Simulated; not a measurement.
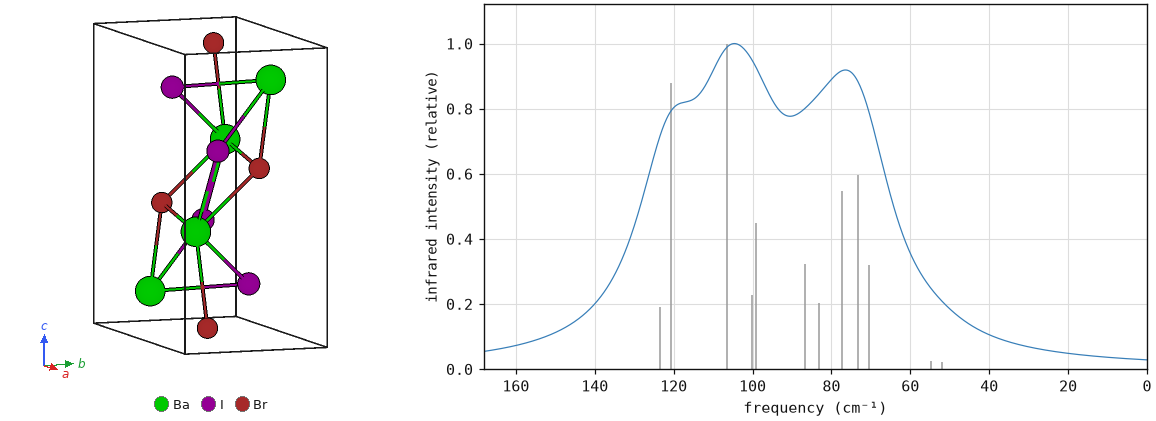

Computed with an electronic-structure code: perturbation theory at the zone centre of a relaxed insulator, optical modes (intensities summed over a level), dielectric tensors and Born charges, a negative frequency is imaginary, spin-unpolarised plane waves. Level: PBEsol.

- periodic directions: 3
- potentials: PAW
- wave cutoff: 420 eV
- k mesh: 4×4×2

Starting cell:
```yaml
crystal:
  lattice:
    - [8.59785, 0.00000, 0.00000]
    - [0.00000, 5.00829, 0.00000]
    - [0.00000, 0.00000, 9.95381]
  atoms:
    - { symbol: Ba, position: [0.72980, 0.25000, 0.37491] }
    - { symbol: Ba, position: [0.27020, 0.75000, 0.62509] }
    - { symbol: Ba, position: [0.77020, 0.75000, 0.87491] }
    - { symbol: Ba, position: [0.22980, 0.25000, 0.12509] }
    - { symbol: I, position: [0.47137, 0.25000, 0.83089] }
    - { symbol: I, position: [0.52863, 0.75000, 0.16911] }
    - { symbol: I, position: [0.02863, 0.75000, 0.33089] }
    - { symbol: I, position: [0.97137, 0.25000, 0.66911] }
    - { symbol: Br, position: [0.85620, 0.25000, 0.06624] }
    - { symbol: Br, position: [0.14380, 0.75000, 0.93376] }
    - { symbol: Br, position: [0.64380, 0.75000, 0.56624] }
    - { symbol: Br, position: [0.35620, 0.25000, 0.43376] }
```

Infrared spectrum of the zone-centre phonons for BaIBr, space group Pnma (No. 62). Lines are broadened by Lorentzians of 20 cm⁻¹ full width; the spectrum is scaled to its strongest line. These are zero-field (TO) frequencies; inactive modes don't show. The conventional cell is drawn beside the plot.

The strongest infrared line is at 106.5 cm⁻¹, followed by 120.8 (88 % of it), 73.2 (60 % of it) and 77.2 (55 % of it).

Keep in mind: response not fully shown to be converged on the k mesh.

The PBEsol phonon run behind this took 9.8 min of wall time on 4 threads of Intel Xeon Platinum 8259CL (Skylake/Cascade Lake), with a peak memory of 3.8 GiB. Launch command: `dft run input.yaml --threads 4 --pin off --max-ram 7372MiB --backend cpu --events-out ev --progress --plain --runs-dir out`. The host was shared with other jobs. The program was a development build.
